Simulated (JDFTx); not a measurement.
## Energy of RbBr along an even scaling of the cell

System: RbBr (2 atoms in the cell).
Method: Kohn-Sham DFT of a periodic cell, LDA, PseudoDojo-SR-LDA-0.4.1-standard, no spin polarisation (JDFTx 1.7.0 (patched build)).

The 7 runs differ only in the geometry, by an even scaling of the cell at fixed fractional positions. The structure derives from an entry of the Crystallography Open Database.

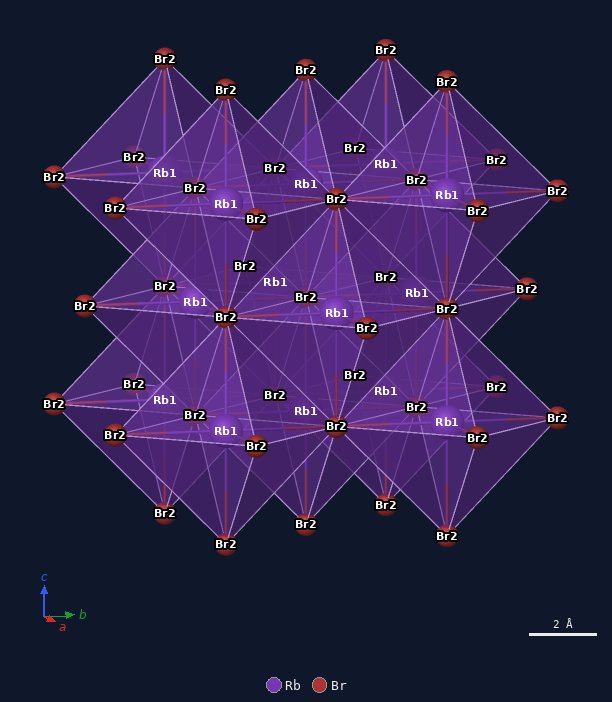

Figure 1. The structure of run 4 (polyhedral view of the cell 4 times as large as that of the calculation, set on its symmetry axes, seen slightly off an axis; polyhedra are completed across the faces of the cell; atoms are numbered from 1 in the order of the input).

**Input of run 4**
```
lattice \
    0.0000000000     3.4270000000     3.4270000000 \
    3.4270000000     0.0000000000     3.4270000000 \
    3.4270000000     3.4270000000     0.0000000000
latt-scale 1.889726124626 1.889726124626 1.889726124626
coords-type Lattice
ion Rb     0.0000000000     0.0000000000     0.0000000000 1
ion Br     0.5000000000     0.5000000000     0.5000000000 1

ion-species pseudo/Rb.upf
ion-species pseudo/Br.upf
elec-cutoff 22 176
elec-ex-corr lda-PW
kpoint-folding 7 7 7
elec-smearing Fermi 0.0018374661
elec-n-bands 14
electronic-SCF nIterations 100 energyDiffThreshold 1e-09
electronic-minimize nIterations 30 energyDiffThreshold 1e-7
forces-output-coords Cartesian

dump-name run.$VAR
dump End Ecomponents EigStats BandEigs Kpoints Forces Stress
```

Command:
```bash
jdftx -c 1 -i RbBr.in -o RbBr.out
```

Run 3 differs from it as follows:
```diff
-    0.0000000000     3.4270000000     3.4270000000 \
-    3.4270000000     0.0000000000     3.4270000000 \
-    3.4270000000     3.4270000000     0.0000000000
+    0.0000000000     3.4039993070     3.4039993070 \
+    3.4039993070     0.0000000000     3.4039993070 \
+    3.4039993070     3.4039993070     0.0000000000
```

**Results, with one run withheld**

```csv
run,volume per atom (Å³),"free energy per atom, from the lowest run given (meV)",pressure (GPa),gap on the mesh (eV)
1,37.833,0.00,−0.41,4.10
2,38.638,2.67,−0.73,4.05
3,39.443,?,?,?
4,40.248,12.47,−1.27,3.95
5,41.053,19.23,−1.49,3.90
6,41.858,27.00,−1.68,3.86
7,42.663,35.67,−1.84,3.82
```

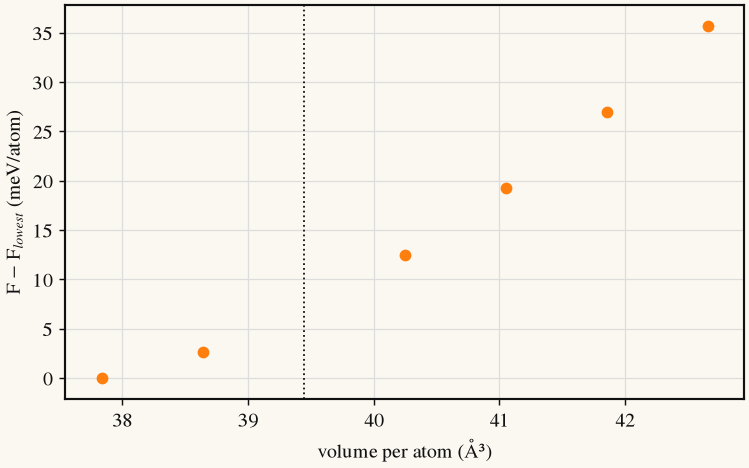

Figure 2. Free energy per atom of the runs given; the dotted line marks run 3.

Estimate the energy of run 3 from the others.

A cubic polynomial in V^(−2/3) (the Birch–Murnaghan form), fitted to the 6 runs given, misses them by under 0.01 meV per atom. With x = V^(−2/3) − 0.08504 Å⁻², it reads F = 13.062 − 5569.8 x + 5.3484e+05 x² + 4.2242e+06 x³ (meV per atom). At run 3 it gives 6.89 meV per atom, and the run itself gives 6.90. The slope of the fit gives a pressure −dF/dV of −0.98 GPa there, and the run prints −1.02 GPa. The fit has no minimum inside this range. The gap on the mesh goes, without turning, from 4.10 eV in run 1 to 3.82 eV in run 7; run 3 has 4.00 eV. These are gaps of this functional on this mesh, which can miss the band edges; they aren't the measured gap.

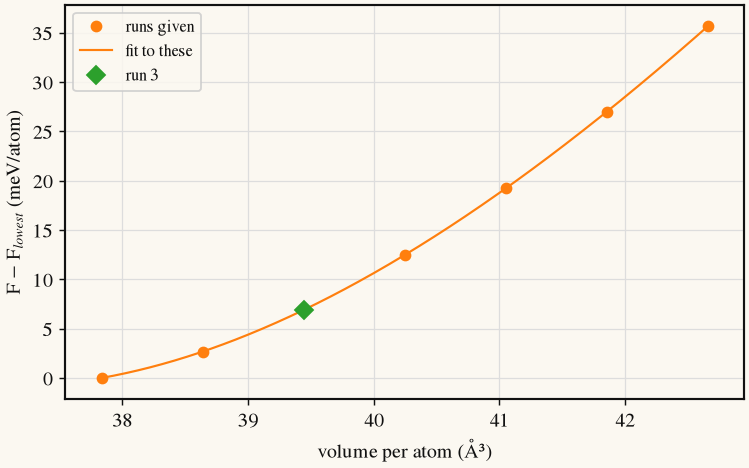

Figure 3. The fit and the withheld run.

**Some lines of the output (run 3)**
```
[...]
unit cell volume = 532.347
     Etot =      -38.1641205119482549
        F =      -38.1641205119482549
	HOMO-LUMO gap: +0.146943
	Optical gap  : +0.146943 at state 0 ( [ +0.000000 +0.000000 +0.000000 ] spin 0 )
```

Notes on the run: WARNING: large normalization error in atomic orbital 2s (integral: 0.980017).

Time and hardware: 7 timed runs behind this (LDA equation of state; inputs of 2 atoms) took 25 to 26 s of wall time each (median 25 s), on one thread of Intel Xeon Platinum 8488C (Sapphire Rapids). The hosts were shared with other jobs.
